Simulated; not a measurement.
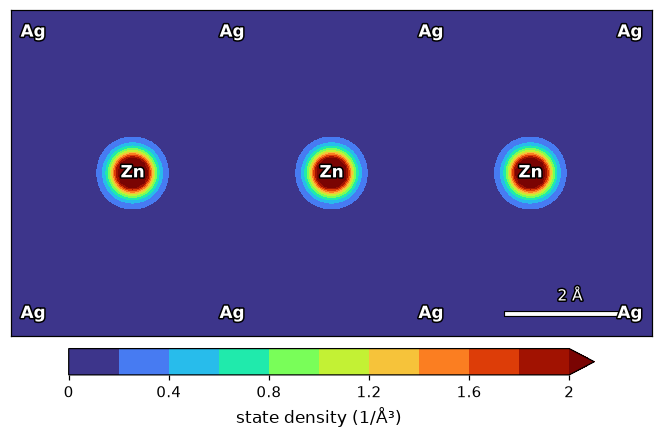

ZnAg. Density of the Kohn–Sham states from −9.5 to −6.3 eV about the Fermi level (the lower third of the occupied valence band), scaled to one electron a cell: a map on the (011̄) plane of the conventional cell.

Space group Pm-3m; the calculation finds a residual pressure of about 3 GPa at this fixed cell.

Method: DFT PBE, scalar-relativistic, plane waves, PAW.

In a PAW calculation such maps are meaningful between the atoms, not at the nuclei.

### What is the character of these states?

Löwdin projections on the PAW files' atomic orbitals give Zn 3d (80 %) and Ag 4d (10 %).
- In space (atomic cells sized by Bader volumes) the density divides as Zn about 85 % and Ag about 15 %.
- It nearly vanishes midway along the shortest Ag–Ag contact.
- Little of the density lies between the atoms' surroundings.

Of two timed runs behind this (inputs of 2 atoms), the shorter took 2.7 s of wall time and the longer 14 s, on one thread of Arm Neoverse V1. The hosts were shared, and the program was a development build.
